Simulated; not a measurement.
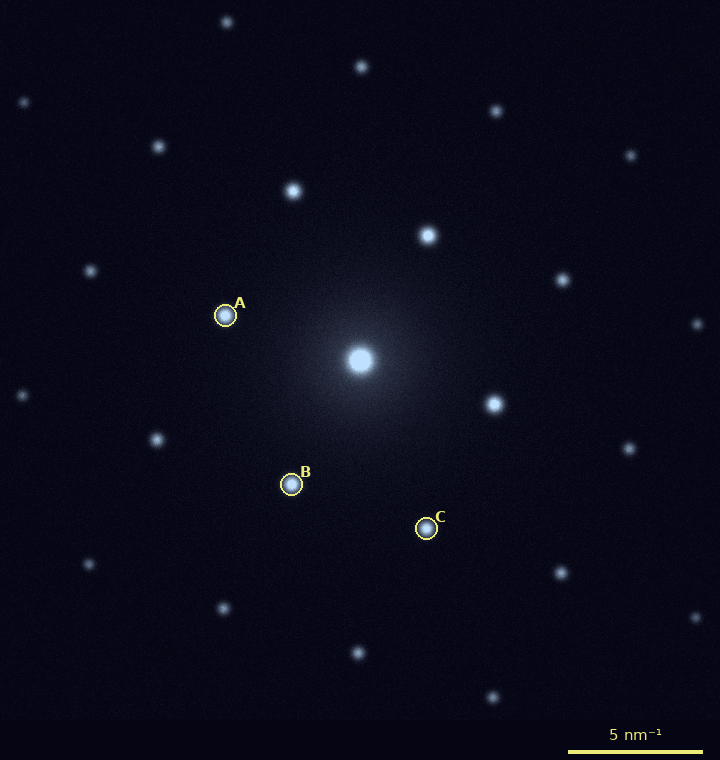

Computed electron diffraction pattern, 100 kV, single scattering only, B = 0.3 Å². The zone axis points towards the electron source and the pattern is seen from the source side.

The sample is NbN, space group P-6m2 (No. 187), a = 2.940 Å, c = 2.790 Å (hexagonal axes). Structure: the input geometry of an electronic-structure calculation (not necessarily at equilibrium).

| atom | site | symmetry | x | y | z |
| --- | --- | --- | --- | --- | --- |
| Nb | 1b | -6m2 | 0.0000 | 0.0000 | 0.5000 |
| N | 1e | -6m2 | 0.6667 | 0.3333 | 0.0000 |

Spot A is indexed -1 1 1 and spot B 0 -1 1.

### What are the indices of the remaining marked spot?

C = −A + B = 1 -2 0 (d = 1.470 Å).

### Find the zone axis.

The cross product of A and B is parallel to [211]; every spot obeys hu + kv + lw = 0.

The run behind this (2 atoms in its input) needed 9.2 s of wall time on 2 threads (processor not recorded). The program was a development build.
